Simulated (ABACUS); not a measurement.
**Run report: Sn, geometry relaxation (part 2 of 3)**

The same run, continued: Sn (I4₁/amd, 2 atoms in the cell); Kohn-Sham DFT of a periodic cell, r2SCAN, SG15 ONCV 1.2 PBE, no spin polarisation (ABACUS 3.10.1); cutoff 1360.57 eV, 7×7×7 k-mesh, fermi-dirac of 0.05 eV. The structure derives from a Materials Project entry.

Geometry of the input (Å; fractional positions):
```
-2.9401  2.9401  1.5993
2.9401  -2.9401  1.5993
2.9401  2.9401  -1.5993
Sn 0.0000  0.0000  0.0000
Sn 0.7500  0.2500  0.5000
```

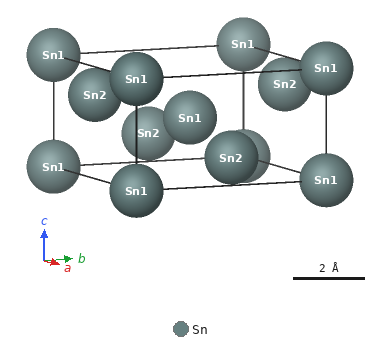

*The structure as given in the input (spheres-only view of the cell 2 times as large as that of the calculation, set on its symmetry axes, seen slightly off an axis; atoms are numbered from 1 in the order of the input).*

Output, continued:
```
 LCAO ALGORITHM --------------- ION=   1  ELEC=   2--------------------------------

 Density error is 0.00681176306819
----------------------------------------------------------
     Energy           Rydberg                 eV
----------------------------------------------------------
 E_KohnSham     -239.8117590215      -3262.8063700959
 E_Harris       -239.3248101777      -3256.1810911847
 E_Fermi        0.8843794212         12.0325993218
----------------------------------------------------------

 LCAO ALGORITHM --------------- ION=   1  ELEC=   3--------------------------------

 Density error is 0.00345815933863
----------------------------------------------------------
     Energy           Rydberg                 eV
----------------------------------------------------------
 E_KohnSham     -239.8164293058      -3262.8699125736
 E_Harris       -239.6794257576      -3261.0058836708
 E_Fermi        0.8850472583         12.0416857124
----------------------------------------------------------

 LCAO ALGORITHM --------------- ION=   1  ELEC=   4--------------------------------

 Density error is 0.000446605240525
----------------------------------------------------------
     Energy           Rydberg                 eV
----------------------------------------------------------
 E_KohnSham     -239.8165712726      -3262.8718441303
 E_Harris       -239.8435623548      -3263.2390766434
 E_Fermi        0.8871115914         12.0697724046
----------------------------------------------------------

 LCAO ALGORITHM --------------- ION=   1  ELEC=   5--------------------------------

 Density error is 0.000144433313655
----------------------------------------------------------
     Energy           Rydberg                 eV
----------------------------------------------------------
 E_KohnSham     -239.8165743244      -3262.8718856518
 E_Harris       -239.8151713506      -3262.8527972148
 E_Fermi        0.8867192495         12.0644343201
----------------------------------------------------------

 LCAO ALGORITHM --------------- ION=   1  ELEC=   6--------------------------------

 Density error is 4.89912343205e-06
----------------------------------------------------------
     Energy           Rydberg                 eV
----------------------------------------------------------
 E_KohnSham     -239.8165744172      -3262.8718869144
 E_Harris       -239.8162517941      -3262.8674974019
 E_Fermi        0.8867353785         12.0646537663
----------------------------------------------------------

 LCAO ALGORITHM --------------- ION=   1  ELEC=   7--------------------------------

 Density error is 1.3035082936e-06
----------------------------------------------------------
     Energy           Rydberg                 eV
----------------------------------------------------------
 E_KohnSham     -239.8165744179      -3262.8718869248
 E_Harris       -239.8165388810      -3262.8714034204
 E_Fermi        0.8867405960         12.0647247531
----------------------------------------------------------

 LCAO ALGORITHM --------------- ION=   1  ELEC=   8--------------------------------

 Density error is 2.08638105712e-07
----------------------------------------------------------
     Energy           Rydberg                 eV
----------------------------------------------------------
 E_KohnSham     -239.8165744180      -3262.8718869253
 E_Harris       -239.8165697029      -3262.8718227736
 E_Fermi        0.8867408260         12.0647278831
----------------------------------------------------------

 LCAO ALGORITHM --------------- ION=   1  ELEC=   9--------------------------------

 Density error is 3.38468059955e-08
----------------------------------------------------------
     Energy           Rydberg                 eV
----------------------------------------------------------
 E_KohnSham     -239.8165744180      -3262.8718869255
 E_KS(sigma->0) -239.8162355379      -3262.8672762250
 E_Harris       -239.8165746855      -3262.8718905653
 E_band         -9.0041792256        -122.5081432808
 E_one_elec     -61.1176536829       -831.5483384783
 E_Hartree      45.3694053215        617.2824272434
 E_xc           -27.9923303977       -380.8551937073
 E_Ewald        -196.0753178986      -2667.7415605822
 E_entropy(-TS) -0.0006777602        -0.0092214010
 E_descf        0.0000000000         0.0000000000
 E_exx          0.0000000000         0.0000000000
 E_Fermi        0.8867409878         12.0647300836
----------------------------------------------------------

 charge density convergence is achieved
 final etot is -3262.8718869 eV
 EFERMI = 12.064730084 eV

 STATE ENERGY(eV) AND OCCUPATIONS    NSPIN == 1
[... levels at 40 further k points ...]

 correction force for each atom along direction 1 is -6.44684e-07
 correction force for each atom along direction 2 is 5.29229e-07
 correction force for each atom along direction 3 is -4.14285e-07
------------------------------------------------------------------------------------------
 TOTAL-FORCE (eV/Angstrom)
------------------------------------------------------------------------------------------
                       Sn1         0.0000000000         0.0000000000         0.0000000000
                       Sn2         0.0000000000         0.0000000000         0.0000000000
------------------------------------------------------------------------------------------

----------------------------------------------------------------
 TOTAL-STRESS (KBAR)
----------------------------------------------------------------
        -9.8793251056         0.0000000000        -0.0000000000
         0.0000000000        -9.8793251056         0.0000000000
        -0.0000000000        -0.0000000000        -0.9128054777
----------------------------------------------------------------
 TOTAL-PRESSURE: -6.890485 KBAR

 Largest gradient in force is 0.000000 eV/A.
 Threshold is 0.020000 eV/A.

 Largest gradient in stress is 9.879325 kbar.
 Threshold is 0.200000 kbar.

 Relaxation is not converged yet!
CARTESIAN COORDINATES ( UNIT =       1.889726124600 Bohr ).
    atom                   x                   y                   z     mag                  vx                  vy                  vz
tauc_Sn1            0.0000000000        0.0000000000       -0.0000000000  0.0000        0.0000000000        0.0000000000        0.0000000000
tauc_Sn2           -0.0000000000        2.9150764018        0.7990211480  0.0000        0.0000000000        0.0000000000        0.0000000000

                          Volume (Bohr^3) = 366.559725
                             Volume (A^3) = 54.318482

 Lattice vectors: (Cartesian coordinate: in unit of a_0)
            -2.915076           +2.915076           +1.598042
            +2.915076           -2.915076           +1.598042
            +2.915076           +2.915076           -1.598042
 Reciprocal vectors: (Cartesian coordinate: in unit of 2 pi/a_0)
            +0.000000           +0.171522           +0.312883
            +0.171522           +0.000000           +0.312883
            +0.171522           +0.171522           +0.000000

 -------------------------------------------
 STEP OF RELAXATION : 2
 -------------------------------------------

[... set-up of the moved cell ...]

 LCAO ALGORITHM --------------- ION=   2  ELEC=   1--------------------------------

 Density error is 0.001159426380
----------------------------------------------------------
     Energy           Rydberg                 eV
----------------------------------------------------------
 E_KohnSham     -239.8164251520      -3262.8698560579
 E_Harris       -239.7440474620      -3261.8851070662
 E_Fermi        0.9078068991         12.3513465111
----------------------------------------------------------

[... 5 further cycles ...]
 LCAO ALGORITHM --------------- ION=   2  ELEC=   7--------------------------------

 Density error is 0.000000047039
----------------------------------------------------------
     Energy           Rydberg                 eV
----------------------------------------------------------
 E_KohnSham     -239.8167459200      -3262.8742203298
 E_KS(sigma->0) -239.8164092305      -3262.8696394352
 E_Harris       -239.8167475038      -3262.8742418792
 E_band         -8.4365880542        -114.7856692163
 E_one_elec     -59.3268544052       -807.1832643265
 E_Hartree      44.7727226921        609.1641435870
 E_xc           -28.0142032097       -381.1527885814
 E_Ewald        -197.2477376184      -2683.6931492196
 E_entropy(-TS) -0.0006733788        -0.0091617892
 E_descf        0.0000000000         0.0000000000
 E_exx          0.0000000000         0.0000000000
 E_Fermi        0.9096308835         12.3761630917
----------------------------------------------------------

 charge density convergence is achieved
 final etot is -3262.87422032976 eV
 EFERMI = 12.37616309171 eV

 STATE ENERGY(eV) AND OCCUPATIONS    NSPIN == 1
[... levels at 40 further k points ...]

 correction force for each atom along direction 1 is -0.000001
 correction force for each atom along direction 2 is 0.000001
 correction force for each atom along direction 3 is -0.000001
------------------------------------------------------------------------------------------
 TOTAL-FORCE (eV/Angstrom)
------------------------------------------------------------------------------------------
                       Sn1         0.0000000000         0.0000000000         0.0000000000
                       Sn2         0.0000000000         0.0000000000         0.0000000000
------------------------------------------------------------------------------------------

----------------------------------------------------------------
 TOTAL-STRESS (KBAR)
----------------------------------------------------------------
         1.9789096996         0.0000000000         0.0000000000
         0.0000000000         1.9789096996        -0.0000000000
        -0.0000000000        -0.0000000000         5.3921821575
----------------------------------------------------------------
 TOTAL-PRESSURE: 3.116667 KBAR

 Largest gradient in force is 0.000000 eV/A.
 Threshold is 0.020000 eV/A.

 Largest gradient in stress is 5.392182 kbar.
 Threshold is 0.200000 kbar.

 Relaxation is not converged yet!
CARTESIAN COORDINATES ( UNIT =       1.889726124600 Bohr ).
    atom                   x                   y                   z     mag                  vx                  vy                  vz
tauc_Sn1            0.0000000000        0.0000000000       -0.0000000000  0.0000        0.0000000000        0.0000000000        0.0000000000
tauc_Sn2            0.0000000000        2.9194300571        0.7991305530  0.0000        0.0000000000        0.0000000000        0.0000000000

                          Volume (Bohr^3) = 367.705794
                             Volume (A^3) = 54.488312

 Lattice vectors: (Cartesian coordinate: in unit of a_0)
            -2.919430           +2.919430           +1.598261
            +2.919430           -2.919430           +1.598261
            +2.919430           +2.919430           -1.598261
 Reciprocal vectors: (Cartesian coordinate: in unit of 2 pi/a_0)
            +0.000000           +0.171266           +0.312840
            +0.171266           +0.000000           +0.312840
            +0.171266           +0.171266           +0.000000

 -------------------------------------------
 STEP OF RELAXATION : 3
 -------------------------------------------

[... set-up of the moved cell ...]

 LCAO ALGORITHM --------------- ION=   3  ELEC=   1--------------------------------

 Density error is 0.000723382031
----------------------------------------------------------
     Energy           Rydberg                 eV
----------------------------------------------------------
 E_KohnSham     -239.8167412524      -3262.8741568244
 E_Harris       -239.8244130784      -3262.9785373715
 E_Fermi        0.9059822994         12.3265215590
----------------------------------------------------------

[... 4 further cycles ...]
 LCAO ALGORITHM --------------- ION=   3  ELEC=   6--------------------------------

 Density error is 0.000000044198
----------------------------------------------------------
     Energy           Rydberg                 eV
----------------------------------------------------------
 E_KohnSham     -239.8167542275      -3262.8743333595
 E_KS(sigma->0) -239.8164173395      -3262.8697497626
 E_Harris       -239.8167546934      -3262.8743396988
 E_band         -8.5360484114        -116.1388967994
 E_one_elec     -59.6388658048       -811.4283972023
 E_Hartree      44.8763719090        610.5743635295
 E_xc           -28.0103544249       -381.1004231781
 E_Ewald        -197.0432321307      -2680.9107093148
 E_entropy(-TS) -0.0006737761        -0.0091671938
 E_descf        0.0000000000         0.0000000000
 E_exx          0.0000000000         0.0000000000
 E_Fermi        0.9056171380         12.3215532838
----------------------------------------------------------

 charge density convergence is achieved
 final etot is -3262.87433335952 eV
 EFERMI = 12.32155328377 eV

 STATE ENERGY(eV) AND OCCUPATIONS    NSPIN == 1
[... levels at 40 further k points ...]

 correction force for each atom along direction 1 is -0.000001
 correction force for each atom along direction 2 is 0.000001
 correction force for each atom along direction 3 is -0.000000
```

Launch command: `OMP_NUM_THREADS=1 mpirun -np 4 abacus > log`.
